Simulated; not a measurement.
Consider InSe.

```xyz
16
Lattice="11.4838 0.0000 -0.2613 0.0000 4.1248 0.0000 -3.3247 0.0000 10.9207" Properties=species:S:1:pos:R:3 pbc="T T T"
In    9.2767    3.4247    2.7892
In    3.5348    1.3624    2.9199
In    1.8724    2.7624    8.3802
In    7.6143    0.7000    8.2496
In    4.6243    2.7624    7.7396
In   -1.1176    0.7000    7.8702
In    0.5448    3.4247    2.4099
In    6.2866    1.3624    2.2792
Se   -0.0767    2.7388    6.4828
Se    5.6651    0.6765    6.3521
Se    7.3275    3.4483    0.8918
Se    1.5856    1.3859    1.0224
Se    2.4939    3.4483    4.3073
Se    8.2358    1.3859    4.1767
Se    6.5735    2.7388    9.6370
Se    0.8316    0.6765    9.7677
```

Space group C2/c; a point of a scan over the structure, not its minimum; PAW files of the earlier set (soft_1).

All numbers below come from DFT PBE, scalar-relativistic, plane waves, PAW.

What can the converged valence pseudo-density and electron localisation function tell about the bonding?

Answer. In–Se (2.72 Å): ρ is about 0.36 e/Å³ halfway; the ELF is about 0.50 at the midpoint.

Does the calculation make it a metal, or give it a gap?

Answer. It is gapped, with a Kohn–Sham gap of 0.82 eV at the computed k-points (the band edges may lie off the mesh, which would make the gap smaller).

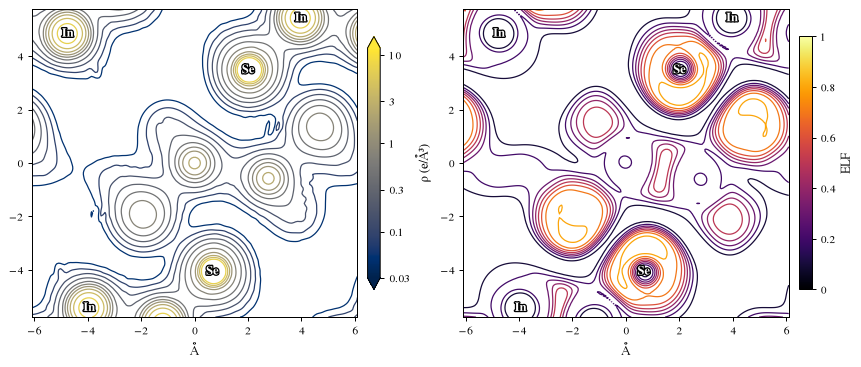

Computed valence pseudo-density and electron localisation function on the (010) plane of the conventional cell, in this order. Atoms just off the plane (In, 0.7 Å away and Se, 0.7 Å away) can leave unmarked features too.

In a PAW calculation such maps are meaningful between the atoms, not at the nuclei.

Run time: the PBE single point behind this (8 atoms in its input) took 24 s of wall time on 4 threads of Intel Xeon 6975P-C (Granite Rapids), with a peak memory of 1.9 GiB. Command: `dft run input.yaml --threads 4 --pin off --max-ram 8192MiB --backend cpu --events-out ev --progress --plain --runs-dir out`. The host was shared, and the program was a development build.
